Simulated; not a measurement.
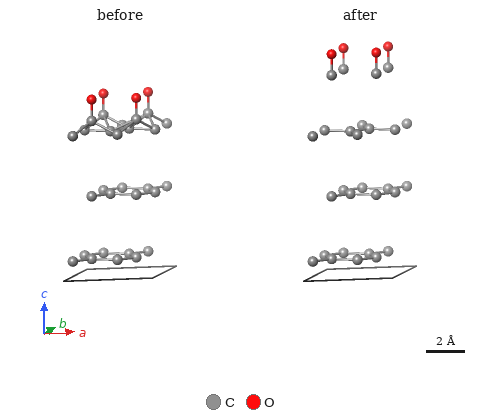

The structure of a slab of composition C₇O (cut from the C2/m phase) before (left) and after (right) a constrained relaxation, at one scale.

A ball-and-stick model of the 2 × 2 repeat of the cell, outlined in the plane, without the vacuum, seen slightly off an axis.

Case: CO put at a hollow C-C site. The slab is the (0 0 1) face of C with CO on it. 2 atoms are held fixed.

Method: DFT PBE+D3(BJ), scalar-relativistic, plane waves, PAW.

The input:
```yaml
crystal:
  lattice:
    - [2.4649373942, 0.0, 0.0]
    - [1.2324826688, 2.1346903355, 0.0]
    - [0.0, 0.0, 26.898660793]
  atoms:
    - { symbol: C, position: [0.1656238015, 0.1656238015, 0.3160008621] }
    - { symbol: C, position: [0.4989565371, 0.4989565371, 0.3160294754] }
    - { symbol: C, position: [0.4979139708, 0.4979139708, 0.4414325924] }
    - { symbol: C, position: [0.8312467065, 0.8312467065, 0.4414612058] }
    - { symbol: C, position: [0.8302041402, 0.8302041402, 0.5668643227] }
    - { symbol: C, position: [0.1635368758, 0.1635368758, 0.5668929361] }
    - { symbol: C, position: [0.496870508, 0.496870508, 0.5921730051] }
    - { symbol: O, position: [0.496870508, 0.496870508, 0.6349260629] }
basis:
  ecutwfc: 420
kpoints:
  mp_grid: { grid: [12, 12, 1] }
hamiltonian:
  xc: pbe
  dispersion: d3bj
scf:
  occupations: { method: gaussian, width: 0.05 }
output:
  forces: true
  eigenvalues: true
  write_density: true
  write_potential: true
  elf: true
  volumetric_format: npy
relax:
  adjacent_minimum: "off"
  f_tol: 0.03
  max_steps: 70
  constraints: [{ sites: [0, 1] }]
efield:
  axis: 3
  dipole_correction: true
  ramp_width: 0.04
```

Launched with:
```bash
dft run input.yaml --threads 1 --pin off --max-ram 2560MiB --backend cpu --events-out ev --progress --plain --runs-dir out
```

Question: What changed between the two?

Answer: The largest moves, 2.46 Å, are those of C7 and O8. C7 goes along the normal (+c). Largest moves by element: C 2.46 Å, O 2.44 Å. The cell doesn't change. Among the contacts that change: C5–C7 1.578 → 3.458 Å, C7–O8 1.150 → 1.134 Å. Bonds break: C5–C7 (1.58 → 3.46 Å), C6–C7 (1.58 → 3.46 Å). The energy falls by 11.792 eV per cell of the calculation in 16 accepted moves (17 points after the start). Largest force component: 8.7 eV/Å at the start, 0.015 eV/Å at the end. 1 step only repeated the SCF at the same geometry.

Limits of the set-up: the periodic images lie only 2.5 Å apart, so the values are limited by the cell's size.

Time and hardware: the PBE+D3(BJ) relaxation behind this (8 atoms in its input) took 3.4 min of wall time on one thread of Intel Xeon 6975P-C (Granite Rapids), with a peak memory of 0.45 GiB. The host was shared, and the program was a development build.
